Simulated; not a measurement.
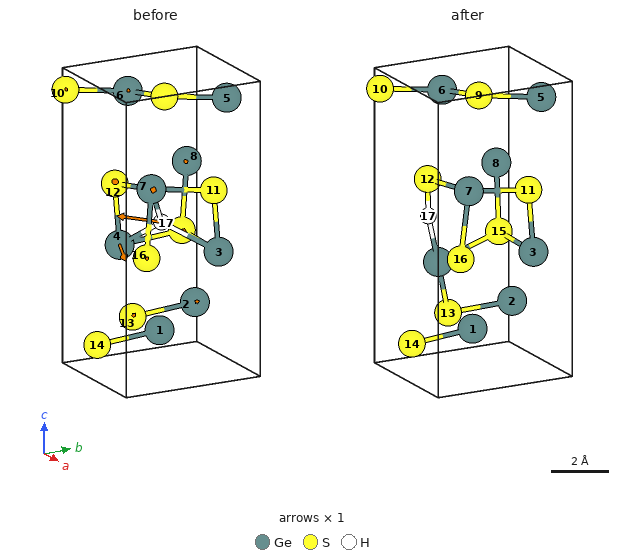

The structure of a defect cell of composition Ge8HS8 (cell charge +1) before (left) and after (right) a relaxation, at one scale. The orange arrows give the displacements, at their true length.

The picture is a ball-and-stick view of the cell of the calculation (origin shifted), seen slightly off an axis.

Case: H interstitial, charge +1, atoms relaxed.

Theory: DFT PBE, scalar-relativistic, plane waves, PAW.

The input:
```yaml
crystal:
  lattice:
    - [0.0, 3.664820036, -4.458243987]
    - [0.0, 3.664820036, 4.458243987]
    - [10.7854107998, 0.0, 0.0]
  atoms:
    - { symbol: Ge, position: [0.9427420486, 0.3072579514, 0.8740332305] }
    - { symbol: Ge, position: [0.4427420486, 0.8072579514, 0.8740332305] }
    - { symbol: Ge, position: [0.0572579514, 0.6927420486, 0.1259667695] }
    - { symbol: Ge, position: [0.5572579514, 0.1927420486, 0.1259667695] }
    - { symbol: Ge, position: [0.9427420486, 0.8072579514, 0.6259667695] }
    - { symbol: Ge, position: [0.4427420486, 0.3072579514, 0.6259667695] }
    - { symbol: Ge, position: [0.0572579514, 0.1927420486, 0.3740332305] }
    - { symbol: Ge, position: [0.5572579514, 0.6927420486, 0.3740332305] }
    - { symbol: S, position: [0.8737165871, 0.3762834129, 0.6529281427] }
    - { symbol: S, position: [0.3737165871, 0.8762834129, 0.6529281427] }
    - { symbol: S, position: [0.1262834129, 0.6237165871, 0.3470718573] }
    - { symbol: S, position: [0.6262834129, 0.1237165871, 0.3470718573] }
    - { symbol: S, position: [0.3737165871, 0.3762834129, 0.8470718573] }
    - { symbol: S, position: [0.8737165871, 0.8762834129, 0.8470718573] }
    - { symbol: S, position: [0.6262834129, 0.6237165871, 0.1529281427] }
    - { symbol: S, position: [0.1262834129, 0.1237165871, 0.1529281427] }
    - { symbol: H, position: [0.8621687223, 0.3597704393, 0.2273154255] }
total_charge: 1
basis:
  ecutwfc: 420
  xc_grid: 2
kpoints:
  mp_grid: { grid: [3, 3, 2], shift: [0.0, 0.0, 0.5] }
hamiltonian:
  xc: pbe
scf:
  occupations: { method: gaussian, width: 0.02 }
output:
  forces: true
  stress: false
  eigenvalues: true
relax:
  adjacent_minimum: "off"
  f_tol: 0.02
  max_steps: 60
```

Run as
```bash
dft run input.yaml --threads 4 --pin off --max-ram 10240MiB --backend cpu --events-out ev --progress --plain --runs-dir out
```

### What changed between the two?

The atom that moves furthest is H17 (1.65 Å roughly along [−1 −1 0]). By element the largest moves are H 1.65 Å, Ge 0.85 Å, S 0.34 Å. The cell doesn't change. Near-neighbour distances that change, for instance: Ge3–H17 2.306 → 3.951 Å, Ge4–S12 2.463 → 3.574 Å, Ge4–S13 3.424 → 2.503 Å, S12–H17 2.159 → 1.371 Å. New near contacts form, among them: Ge4–S13 (3.42 → 2.50 Å), S12–H17 (2.16 → 1.37 Å). Near contacts open, among them: Ge4–S12 (2.46 → 3.57 Å). Bond angles that change, for instance: Ge7–S11–Ge8 96.4° → 86.7°, Ge7–S12–Ge8 96.4° → 104.1°, Ge4–S15–Ge8 106.2° → 113.4°. After 14 geometry steps the energy has fallen by 1.972 eV per cell of the calculation. Largest force component: 0.48 eV/Å at the start, 0.019 eV/Å at the end.

Limits of the set-up: the periodic images lie only 5.8 Å apart, so the values are limited by the cell's size; the cell is charged, on a uniform background, and energies carry no finite-size correction.

Time and hardware: the PBE relaxation behind this (17 atoms in its input) took 2.7 min of wall time on 4 threads of Arm Neoverse V1, with a peak memory of 0.92 GiB. The host was shared, and the program was a development build.
